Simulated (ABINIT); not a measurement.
# Rpa calculation, with input and output: Li2S (part 2 of 2)

The same run, continued: Li2S (Fm-3m, 3 atoms in the cell); Kohn-Sham DFT of a periodic cell, PBE, PseudoDojo NC SR PBE v0.4 stringent, RPA, no spin polarisation (ABINIT 10.8.3); cutoff 1197.3 eV, 4×4×4 k-mesh, fixed occupations. The structure derives from an entry of the Crystallography Open Database. The geometry was changed: volume scaled by 0.96.

Geometry of the input (Å; fractional positions):
```
0.0000  2.8061  2.8061
2.8061  0.0000  2.8061
2.8061  2.8061  0.0000
S  0.0000  0.0000  0.0000
Li 0.7500  0.7500  0.7500
Li 0.2500  0.2500  0.2500
```

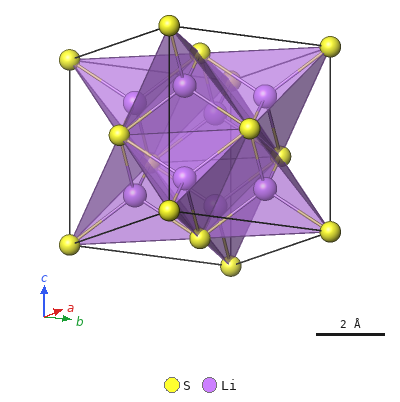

**Figure 1.** The structure as given in the input (polyhedral view of the cell 4 times as large as that of the calculation, set on its symmetry axes, seen at an oblique angle; polyhedra are completed across the faces of the cell).

**What the program printed, continued**
```
================================================================================
== DATASET  2 ==================================================================

--- !DatasetInfo
iteration_state: {dtset: 2, }
dimensions: {natom: 3, nkpt: 8, mband: 176, nsppol: 1, nspinor: 1, nspden: 1, mpw: 4184, }
cutoff_energies: {ecut:  44.0, pawecutdg:  -1.0, }
electrons: {nelect:   1.20000000E+01, charge:   0.00000000E+00, occopt:   1.00000000E+00, tsmear:   1.00000000E-02, }
meta: {optdriver: 0, ionmov: 0, optcell: 0, iscf: -2, paral_kgb: 0, }
...

 mkfilename : getden/=0, take file _DEN from output of DATASET   1.

 Exchange-correlation functional for the present dataset will be:
  GGA: Perdew-Burke-Ernzerhof functional - ixc=11
  J.P.Perdew, K.Burke, M.Ernzerhof, PRL 77, 3865 (1996)

 Real(R)+Recip(G) space primitive vectors, cartesian coordinates (Bohr,Bohr^-1):
 R(1)=  0.0000000  5.3026775  5.3026775  G(1)= -0.0942920  0.0942920  0.0942920
 R(2)=  5.3026775  0.0000000  5.3026775  G(2)=  0.0942920 -0.0942920  0.0942920
 R(3)=  5.3026775  5.3026775  0.0000000  G(3)=  0.0942920  0.0942920 -0.0942920
 Unit cell volume ucvol=  2.9820550E+02 bohr^3
 Angles (23,13,12)=  6.00000000E+01  6.00000000E+01  6.00000000E+01 degrees

 getcut: wavevector=  0.0000  0.0000  0.0000  ngfft=  48  48  48
         ecut(hartree)=     44.000   => boxcut(ratio)=   2.14358
--------------------------------------------------------------------------------

================================================================================
 Non-SCF case, kpt    1 (  0.00000  0.00000  0.00000), residuals and eigenvalues=
  2.48E-14  3.49E-14  6.34E-13  1.86E-13  2.15E-13  1.83E-13  9.80E-13  7.51E-13
  1.45E-13  7.96E-13  2.70E-13  7.68E-13  3.15E-14  4.69E-13  1.17E-13  8.05E-13
  2.53E-13  2.50E-13  3.41E-13  4.29E-13  1.22E-13  1.16E-13  2.93E-13  1.80E-13
  1.97E-13  6.01E-13  1.66E-13  2.39E-13  3.95E-13  3.38E-13  2.38E-13  9.17E-14
  5.90E-14  2.11E-13  3.17E-13  6.40E-13  2.78E-13  9.51E-13  1.90E-13  4.86E-14
  3.32E-13  4.14E-13  1.30E-13  9.48E-13  2.65E-13  2.19E-13  1.56E-13  2.04E-13
  3.50E-13  8.33E-13  9.13E-14  6.78E-14  2.69E-13  1.60E-13  6.56E-14  2.48E-13
  1.60E-13  8.35E-14  5.28E-14  2.38E-13  1.49E-13  1.56E-13  1.84E-13  9.06E-13
  7.80E-14  1.38E-13  3.40E-13  7.82E-13  7.15E-14  1.62E-13  5.40E-14  9.30E-14
  9.94E-14  3.21E-13  1.14E-13  1.57E-13  1.88E-14  1.49E-13  2.13E-13  1.01E-13
  8.88E-14  2.35E-13  1.39E-13  3.10E-14  2.02E-13  2.13E-13  1.64E-13  2.97E-13
  2.46E-13  4.97E-13  6.53E-13  5.41E-13  2.32E-13  6.96E-13  7.75E-13  7.05E-13
  3.59E-13  1.40E-13  4.08E-13  2.80E-13  4.49E-13  9.94E-14  3.35E-13  1.55E-13
  3.59E-13  5.52E-13  1.97E-13  5.23E-13  9.74E-13  3.78E-13  1.65E-13  2.23E-13
  4.31E-13  6.79E-13  1.10E-13  1.20E-13  1.02E-13  2.31E-13  2.96E-13  6.84E-13
  2.81E-13  4.82E-13  2.29E-13  6.36E-13  1.80E-13  3.43E-13  3.63E-13  6.22E-13
  5.99E-13  2.37E-13  6.83E-13  6.10E-13  2.31E-13  3.36E-13  4.27E-13  5.39E-13
  1.21E-13  3.77E-13  2.28E-13  5.73E-13  2.48E-13  4.04E-13  6.47E-13  4.39E-13
  2.37E-13  1.56E-13  4.01E-13  1.92E-13  2.77E-13  1.92E-13  1.20E-13  4.39E-13
  4.02E-13  1.78E-13  5.58E-13  4.12E-13  6.41E-13  5.09E-13  4.60E-13  5.95E-13
  1.09E-12  3.27E-12  4.35E-13  5.74E-13  3.07E-12  2.90E-13  1.88E-12  4.90E-12
  8.81E-10  2.52E-08  1.19E-07  2.05E-07  2.92E-07  2.97E-06  1.56E-05  2.44E-03
 -1.5666E+00 -1.5647E+00 -3.5666E-01  5.2918E-02  5.2918E-02  5.2918E-02
  2.1821E-01  2.8214E-01  2.8214E-01  2.8214E-01  4.6551E-01  4.6551E-01
  5.1841E-01  5.1841E-01  5.1841E-01  7.0571E-01  7.5733E-01  8.9234E-01
  8.9234E-01  8.9234E-01  9.2664E-01  9.2664E-01  9.2664E-01  1.0530E+00
  1.0530E+00  1.2211E+00  1.2211E+00  1.2211E+00  1.4072E+00  1.4072E+00
  1.4072E+00  1.4719E+00  1.4719E+00  1.4892E+00  1.4892E+00  1.4892E+00
  1.6083E+00  1.6194E+00  1.6194E+00  1.6194E+00  1.6699E+00  1.6699E+00
  1.6699E+00  1.7097E+00  1.7097E+00  1.7705E+00  1.7705E+00  1.7705E+00
  1.7728E+00  1.7728E+00  1.7728E+00  1.8235E+00  1.8415E+00  1.8824E+00
  1.8824E+00  1.8824E+00  1.8845E+00  1.8845E+00  1.8845E+00  2.2766E+00
  2.3665E+00  2.3665E+00  2.3833E+00  2.4133E+00  2.4133E+00  2.4133E+00
  2.5218E+00  2.5218E+00  2.5218E+00  2.7236E+00  2.7236E+00  2.7844E+00
  2.8498E+00  2.8498E+00  2.8498E+00  2.9041E+00  2.9041E+00  2.9041E+00
  2.9497E+00  2.9497E+00  2.9497E+00  2.9759E+00  2.9759E+00  2.9759E+00
  3.1375E+00  3.1375E+00  3.1454E+00  3.1454E+00  3.1454E+00  3.1618E+00
  3.1618E+00  3.1618E+00  3.1688E+00  3.1688E+00  3.2772E+00  3.2813E+00
  3.2813E+00  3.2813E+00  3.3107E+00  3.3107E+00  3.3107E+00  3.3136E+00
  3.3136E+00  3.3136E+00  3.3311E+00  3.3311E+00  3.3311E+00  3.3825E+00
  3.3825E+00  3.3861E+00  3.3861E+00  3.3861E+00  3.3892E+00  3.5349E+00
  3.5349E+00  3.5349E+00  3.5599E+00  3.6993E+00  3.6993E+00  3.7523E+00
  3.7523E+00  3.7523E+00  3.9289E+00  3.9339E+00  3.9339E+00  3.9339E+00
  3.9647E+00  3.9647E+00  3.9647E+00  3.9671E+00  3.9914E+00  3.9914E+00
  3.9914E+00  4.0033E+00  4.0033E+00  4.0033E+00  4.0270E+00  4.0270E+00
  4.2323E+00  4.2323E+00  4.2509E+00  4.2509E+00  4.2509E+00  4.3861E+00
  4.3861E+00  4.3861E+00  4.3941E+00  4.3941E+00  4.3941E+00  4.3981E+00
  4.3981E+00  4.4031E+00  4.4744E+00  4.4744E+00  4.4744E+00  4.4949E+00
  4.5095E+00  4.5095E+00  4.5095E+00  4.5411E+00  4.5411E+00  4.5411E+00
  4.5420E+00  4.5420E+00  4.5420E+00  4.5552E+00  4.5552E+00  4.5552E+00
  4.7642E+00  4.8880E+00  4.8880E+00  4.8880E+00  4.9183E+00  5.0120E+00
  5.0121E+00  5.1809E+00
 prteigrs : prtvol=0 or 1, do not print more k-points.

--- !ResultsGS
iteration_state: {dtset: 2, }
comment   : Summary of ground state results
lattice_vectors:
- [  0.0000000,   5.3026775,   5.3026775, ]
- [  5.3026775,   0.0000000,   5.3026775, ]
- [  5.3026775,   5.3026775,   0.0000000, ]
lattice_lengths: [   7.49912,    7.49912,    7.49912, ]
lattice_angles: [ 60.000,  60.000,  60.000, ] # degrees, (23, 13, 12)
lattice_volume:   2.9820550E+02
convergence: {deltae:  0.000E+00, res2:  0.000E+00, residm:  9.967E-13, diffor:  0.000E+00, }
etotal    :  -2.57674397E+01
entropy   :   0.00000000E+00
fermie    :   5.29179595E-02
cartesian_stress_tensor: null
pressure_GPa: null
xred      :
- [  0.0000E+00,   0.0000E+00,   0.0000E+00,  S]
- [  7.5000E-01,   7.5000E-01,   7.5000E-01, Li]
- [  2.5000E-01,   2.5000E-01,   2.5000E-01, Li]
cartesian_forces: null
force_length_stats: {min: null, max: null, mean: null, }
...

 Integrated electronic density in atomic spheres:
 ------------------------------------------------
 Atom  Sphere_radius  Integrated_density
    1        2.00000          3.98260495
    2        2.00000          2.29099526
    3        2.00000          2.29099526
================================================================================

 ----iterations are completed or convergence reached----

 Mean square residual over all n,k,spin=   36.924E-14; max=  99.675E-14
 reduced coordinates (array xred) for    3 atoms
       0.000000000000      0.000000000000      0.000000000000
       0.750000000000      0.750000000000      0.750000000000
       0.250000000000      0.250000000000      0.250000000000

 cartesian coordinates (angstrom) at end:
    1      0.00000000000000     0.00000000000000     0.00000000000000
    2      4.20908414742869     4.20908414742869     4.20908414742869
    3      1.40302804914290     1.40302804914290     1.40302804914290
 length scales=  7.499118465099  7.499118465099  7.499118465099 bohr
              =  3.968362590900  3.968362590900  3.968362590900 angstroms
 Eigenvalues (hartree) for nkpt=   8  k points:
 kpt#   1, nband=176, wtk=  0.01563, kpt=  0.0000  0.0000  0.0000 (reduced coord)
  -1.56665   -1.56475   -0.35666    0.05292    0.05292    0.05292    0.21821    0.28214
   0.28214    0.28214    0.46551    0.46551    0.51841    0.51841    0.51841    0.70571
   0.75733    0.89234    0.89234    0.89234    0.92664    0.92664    0.92664    1.05302
   1.05302    1.22114    1.22114    1.22114    1.40721    1.40721    1.40721    1.47194
   1.47194    1.48922    1.48922    1.48922    1.60833    1.61942    1.61942    1.61942
   1.66990    1.66990    1.66990    1.70974    1.70974    1.77048    1.77048    1.77048
   1.77282    1.77282    1.77282    1.82349    1.84145    1.88237    1.88237    1.88237
   1.88448    1.88448    1.88448    2.27656    2.36652    2.36652    2.38327    2.41335
   2.41335    2.41335    2.52182    2.52182    2.52182    2.72358    2.72358    2.78443
   2.84983    2.84983    2.84983    2.90406    2.90406    2.90406    2.94974    2.94974
   2.94974    2.97589    2.97589    2.97589    3.13750    3.13750    3.14545    3.14545
   3.14545    3.16176    3.16176    3.16176    3.16879    3.16879    3.27717    3.28129
   3.28129    3.28129    3.31070    3.31070    3.31070    3.31359    3.31359    3.31359
   3.33106    3.33106    3.33106    3.38248    3.38248    3.38606    3.38606    3.38606
   3.38921    3.53490    3.53490    3.53490    3.55988    3.69930    3.69930    3.75228
   3.75228    3.75228    3.92888    3.93387    3.93387    3.93387    3.96466    3.96466
   3.96466    3.96706    3.99142    3.99142    3.99142    4.00332    4.00332    4.00332
   4.02700    4.02700    4.23232    4.23232    4.25091    4.25091    4.25091    4.38607
   4.38607    4.38607    4.39409    4.39409    4.39409    4.39807    4.39807    4.40314
   4.47437    4.47437    4.47437    4.49486    4.50953    4.50953    4.50953    4.54113
   4.54113    4.54113    4.54199    4.54199    4.54199    4.55525    4.55525    4.55525
   4.76423    4.88802    4.88802    4.88802    4.91830    5.01205    5.01206    5.18086
 prteigrs : prtvol=0 or 1, do not print more k-points.

================================================================================
== DATASET  3 ==================================================================

--- !DatasetInfo
iteration_state: {dtset: 3, }
dimensions: {natom: 3, nkpt: 8, mband: 160, nsppol: 1, nspinor: 1, nspden: 1, mpw: 1917, }
cutoff_energies: {ecut:  26.0, pawecutdg:  -1.0, }
electrons: {nelect:   1.20000000E+01, charge:   0.00000000E+00, occopt:   1.00000000E+00, tsmear:   1.00000000E-02, }
meta: {optdriver: 3, gwcalctyp: 1, }
...

 mkfilename : getwfk/=0, take file _WFK from output of DATASET   2.

 Exchange-correlation functional for the present dataset will be:
  GGA: Perdew-Burke-Ernzerhof functional - ixc=11
  J.P.Perdew, K.Burke, M.Ernzerhof, PRL 77, 3865 (1996)

 SCREENING: Calculation of the susceptibility and dielectric matrices

 Based on a program developped by R.W. Godby, V. Olevano, G. Onida, and L. Reining.
 Incorporated in ABINIT by V. Olevano, G.-M. Rignanese, and M. Torrent.

 Real(R)+Recip(G) space primitive vectors, cartesian coordinates (Bohr,Bohr^-1):
 R(1)=  0.0000000  5.3026775  5.3026775  G(1)= -0.0942920  0.0942920  0.0942920
 R(2)=  5.3026775  0.0000000  5.3026775  G(2)=  0.0942920 -0.0942920  0.0942920
 R(3)=  5.3026775  5.3026775  0.0000000  G(3)=  0.0942920  0.0942920 -0.0942920
 Unit cell volume ucvol=  2.9820550E+02 bohr^3
 Angles (23,13,12)=  6.00000000E+01  6.00000000E+01  6.00000000E+01 degrees

--- Pseudopotential description ------------------------------------------------
- pspini: atom type   1  psp file is ./S.upf
  16.00000   6.00000  220131                  znucl, zion, pspdat
12 -101130 2 -1 1148                          pspcod,pspxc,lmax,lloc,mmax
     nproj     2     2     2

- pspini: atom type   2  psp file is ./Li.upf
   3.00000   3.00000  171031                  znucl, zion, pspdat
12 -101130 1 -1 1944                          pspcod,pspxc,lmax,lloc,mmax
     nproj     2     2     0

--------------------------------------------------------------------------------

 ==== K-mesh for the wavefunctions ====
 Number of points in the irreducible wedge :     8
 Reduced coordinates and weights :

     1)     0.00000000E+00  0.00000000E+00  0.00000000E+00       0.01563
     2)     2.50000000E-01  0.00000000E+00  0.00000000E+00       0.12500
     3)     5.00000000E-01  0.00000000E+00  0.00000000E+00       0.06250
     4)     2.50000000E-01  2.50000000E-01  0.00000000E+00       0.09375
     5)     5.00000000E-01  2.50000000E-01  0.00000000E+00       0.37500
     6)    -2.50000000E-01  2.50000000E-01  0.00000000E+00       0.18750
     7)     5.00000000E-01  5.00000000E-01  0.00000000E+00       0.04688
     8)    -2.50000000E-01  5.00000000E-01  2.50000000E-01       0.09375

 Together with 48 symmetry operations and time-reversal symmetry
 yields    64 points in the full Brillouin Zone.

 ==== Q-mesh for the screening function ====
 Number of points in the irreducible wedge :     8
 Reduced coordinates and weights :

     1)     0.00000000E+00  0.00000000E+00  0.00000000E+00       0.01563
     2)     2.50000000E-01  0.00000000E+00  0.00000000E+00       0.12500
     3)     5.00000000E-01  0.00000000E+00  0.00000000E+00       0.06250
     4)     2.50000000E-01  2.50000000E-01  0.00000000E+00       0.09375
     5)     5.00000000E-01  2.50000000E-01  0.00000000E+00       0.37500
     6)    -2.50000000E-01  2.50000000E-01  0.00000000E+00       0.18750
     7)     5.00000000E-01  5.00000000E-01  0.00000000E+00       0.04688
     8)    -2.50000000E-01  5.00000000E-01  2.50000000E-01       0.09375

 Together with 48 symmetry operations and time-reversal symmetry
 yields    64 points in the full Brillouin Zone.

 setmesh: FFT mesh size selected  =    25x   25x   25
          total number of points  =        15625

 vcoul_init : cutoff-mode = AUXILIARY_FUNCTION
 q-points for optical limit:   1
     1)      0.000010    0.000020    0.000030

 Number of electrons calculated from density =   11.9979; Expected =   12.0000
 average of density, n =  0.040234
 r_s =    1.8104
 omega_plasma =   19.3486 [eV]

 calculating chi0 at frequencies [eV] :
  1    0.000000E+00    0.000000E+00
  2    0.000000E+00    1.343289E+03
  3    0.000000E+00    2.404413E+02
  4    0.000000E+00    8.749144E+01
  5    0.000000E+00    3.943701E+01
  6    0.000000E+00    1.877575E+01
  7    0.000000E+00    8.463223E+00
  8    0.000000E+00    3.079585E+00
  9    0.000000E+00    5.512287E-01

--------------------------------------------------------------------------------
  q-point number  1        q = ( 0.000000, 0.000000, 0.000000) [r.l.u.]
--------------------------------------------------------------------------------
 For q-point:  0.000010 0.000020 0.000030
  dielectric constant =   3.7687
  dielectric constant without local fields =   4.5350

  Average fulfillment of the sum rule on Im[epsilon] for q-point    1 :     85.31  [%]
--------------------------------------------------------------------------------
  q-point number  2        q = ( 0.250000, 0.000000, 0.000000) [r.l.u.]
--------------------------------------------------------------------------------
  Average fulfillment of the sum rule on Im[epsilon] for q-point    2 :     89.19  [%]

--------------------------------------------------------------------------------
  q-point number  3        q = ( 0.500000, 0.000000, 0.000000) [r.l.u.]
--------------------------------------------------------------------------------
  Average fulfillment of the sum rule on Im[epsilon] for q-point    3 :     87.72  [%]

--------------------------------------------------------------------------------
  q-point number  4        q = ( 0.250000, 0.250000, 0.000000) [r.l.u.]
--------------------------------------------------------------------------------
  Average fulfillment of the sum rule on Im[epsilon] for q-point    4 :     88.83  [%]

--------------------------------------------------------------------------------
  q-point number  5        q = ( 0.500000, 0.250000, 0.000000) [r.l.u.]
--------------------------------------------------------------------------------
  Average fulfillment of the sum rule on Im[epsilon] for q-point    5 :     87.67  [%]

--------------------------------------------------------------------------------
  q-point number  6        q = (-0.250000, 0.250000, 0.000000) [r.l.u.]
--------------------------------------------------------------------------------
  Average fulfillment of the sum rule on Im[epsilon] for q-point    6 :     87.93  [%]

--------------------------------------------------------------------------------
  q-point number  7        q = ( 0.500000, 0.500000, 0.000000) [r.l.u.]
--------------------------------------------------------------------------------
  Average fulfillment of the sum rule on Im[epsilon] for q-point    7 :     87.51  [%]

--------------------------------------------------------------------------------
  q-point number  8        q = (-0.250000, 0.500000, 0.250000) [r.l.u.]
--------------------------------------------------------------------------------
  Average fulfillment of the sum rule on Im[epsilon] for q-point    8 :     87.53  [%]

== END DATASET(S) ==============================================================
================================================================================

 -outvars: echo values of variables after computation  --------
            acell      7.4991184651E+00  7.4991184651E+00  7.4991184651E+00 Bohr
           etotal1    -2.5767439673E+01
           etotal3     0.0000000000E+00
            fcart1    -0.0000000000E+00 -0.0000000000E+00 -0.0000000000E+00
                      -0.0000000000E+00 -0.0000000000E+00 -0.0000000000E+00
                      -0.0000000000E+00 -0.0000000000E+00 -0.0000000000E+00
            fcart3     0.0000000000E+00  0.0000000000E+00  0.0000000000E+00
                       0.0000000000E+00  0.0000000000E+00  0.0000000000E+00
                       0.0000000000E+00  0.0000000000E+00  0.0000000000E+00
            rprim      0.0000000000E+00  7.0710678120E-01  7.0710678120E-01
                       7.0710678120E-01  0.0000000000E+00  7.0710678120E-01
                       7.0710678120E-01  7.0710678120E-01  0.0000000000E+00
           strten1    -7.1050396306E-05 -7.1050396306E-05 -7.1050396306E-05
                       0.0000000000E+00  0.0000000000E+00  0.0000000000E+00
           strten3     0.0000000000E+00  0.0000000000E+00  0.0000000000E+00
                       0.0000000000E+00  0.0000000000E+00  0.0000000000E+00
           xangst      0.0000000000E+00  0.0000000000E+00  0.0000000000E+00
                       4.2090841474E+00  4.2090841474E+00  4.2090841474E+00
                       1.4030280491E+00  1.4030280491E+00  1.4030280491E+00
             xred      0.0000000000E+00  0.0000000000E+00  0.0000000000E+00
                       7.5000000000E-01  7.5000000000E-01  7.5000000000E-01
                       2.5000000000E-01  2.5000000000E-01  2.5000000000E-01
 Calculation completed.
```

The command was `abinit run.abi > log 2>&1`.
